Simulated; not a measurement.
A structure file:

```
V Ir
1.0
     3.81200    0.00000    0.00000
     0.00000    3.81200    0.00000
     0.00000    0.00000    3.81200
V Ir
1 3
Direct
  0.00000 0.00000 0.00000
  0.00000 0.50000 0.50000
  0.50000 0.00000 0.50000
  0.50000 0.50000 0.00000
```

> What crystal do these data define?

Formula: VIr3. The atoms follow space group Pm-3m (No. 221); the Bravais lattice is primitive cubic. Structure type: Cu₃Au (L1₂) type. Cell content 1 V, 3 Ir; Z = 1. The neighbours of V are twelve Ir in a cuboctahedral arrangement at 2.70 Å. Around each Ir lie eight Ir and four V in a cuboctahedral arrangement (2.70 Å to Ir, 2.70 Å to V). The bonds build a three-dimensional framework.

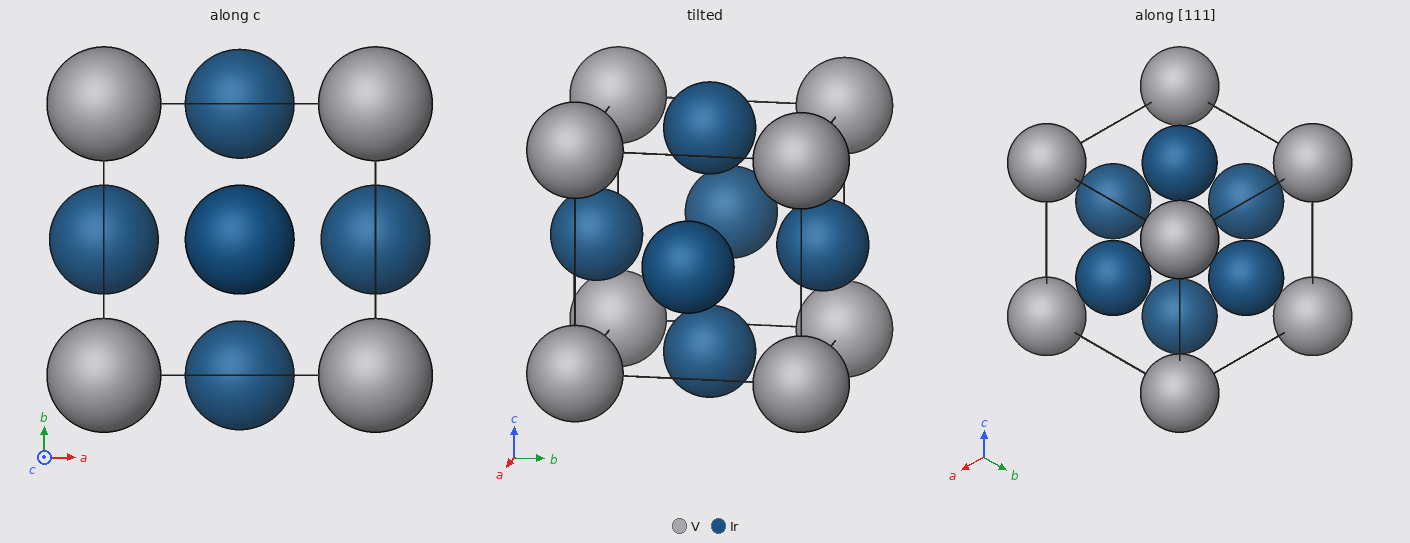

The image is a spheres-only drawing of a crystal, viewed along the c axis, slightly off an axis and along [111]. The edges of the conventional unit cell are marked.

The model was built from a structure as deposited in the Crystallography Open Database. Earlier steps of the study may have refined or changed the cell and positions. The program was used for an electronic-structure calculation on it.

At this level of theory the cell isn't at rest (compressed, at 6 GPa), so its distances can differ from those at equilibrium, the more so the softer the solid.

Run time: a run of the PBE single point behind this (8 atoms in its input) took 2.9 min on one thread of Arm Neoverse V1, with a peak memory of 1.2 GiB. Command: `dft run input.yaml --threads 1 --pin off --max-ram 2560MiB --backend cpu --events-out ev --progress --plain --runs-dir out`. The host was shared, so the time is rough. The program was a development build.
